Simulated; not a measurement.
**Single-point calculation, with input and output: MoSe2**

MoSe2 (P6₃/mmc, 6 atoms in the cell), set up with DFT, PBE, dispersion d3bj, plane waves, PAW, PAW set soft_1.

The structure derives from an entry of the Crystallography Open Database.

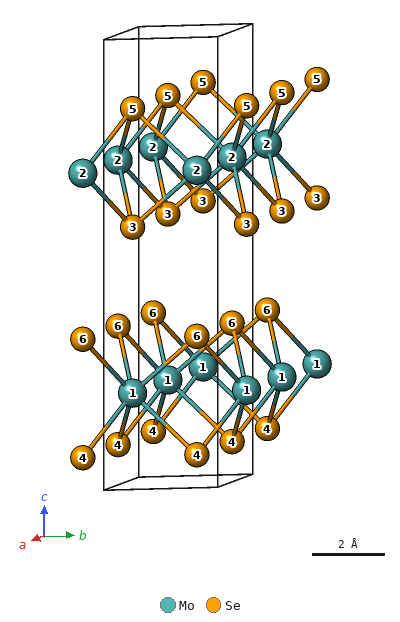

*The structure (ball-and-stick view of the cell of the calculation, repeated 3 × 2 × 1, seen slightly off an axis; atoms are numbered from 1 in the order of the input).*

Near neighbours in the crystal (not all of them lie inside the picture): Mo has 6 Se at 2.50 Å; Se has 3 Mo at 2.50 Å.

## Outcome

| quantity | value |
| --- | --- |
| outcome | refused by the program |
| space group (tolerance 0.01 Å) | P6₃/mmc (194) |
| hardware | 2 threads of Arm Neoverse N1, 98 GiB of memory available, shared host |

## Diagnosis

The input was spoiled on purpose: too few bands (`scf.n_extra_bands` and `scf.occupations`). Smearing needs empty bands above the Fermi level. The program refused the input: “inconsistent input (scf.n_extra_bands, scf.occupations.method): n_bands = 46 leaves no empty band above the 46 bands per channel that the deck's 92 electrons occupy, and the occupations search for the Fermi level (a smearing at a finite width, or tetrahedra): a level found among occupied bands alone can fill a metal as an insulator …”

## Input file
```yaml
crystal:
  lattice:
    - [3.2473325166, 0.0, 0.0]
    - [-1.6236662583, 2.8122724539, 0.0]
    - [0.0, 0.0, 12.6164211572]
  atoms:
    - { symbol: Mo, position: [0.3333333333, 0.6666666667, 0.25] }
    - { symbol: Mo, position: [0.6666666667, 0.3333333333, 0.75] }
    - { symbol: Se, position: [0.3333333333, 0.6666666667, 0.6184997403] }
    - { symbol: Se, position: [0.6666666667, 0.3333333333, 0.1184997403] }
    - { symbol: Se, position: [0.3333333333, 0.6666666667, 0.8815002597] }
    - { symbol: Se, position: [0.6666666667, 0.3333333333, 0.3815002597] }
basis:
  ecutwfc: 420
kpoints:
  mp_grid: { grid: [12, 12, 4] }
hamiltonian:
  xc: pbe
  pseudopotentials: { kind: paw, paw: { folder: soft_1 } }
  dispersion: d3bj
scf:
  occupations: { method: fermi_dirac, width: 0.3 }
  n_extra_bands: 0
  max_iter: 100
output:
  forces: true
  eigenvalues: true
  stress: true
```

Launch command:
```bash
dft run input.yaml --threads 2 --pin off --max-ram 4096MiB --backend cpu --events-out ev --progress --plain --runs-dir out
```

## The program's output
```
Error: inconsistent input (scf.n_extra_bands, scf.occupations.method): n_bands = 46 leaves no empty band above the 46 bands per channel that the deck's 92 electrons occupy, and the occupations search for the Fermi level (a smearing at a finite width, or tetrahedra): a level found among occupied bands alone can fill a metal as an insulator; raise scf.n_extra_bands until at least 47 bands are solved (omitted, it auto-derives to 60) (see scf.n_extra_bands in the input reference)
```

Time and hardware: the run behind this (6 atoms in its input) lasted 0.09 s of wall time on 2 threads of Arm Neoverse N1. The machine was shared, and the program was a development build.
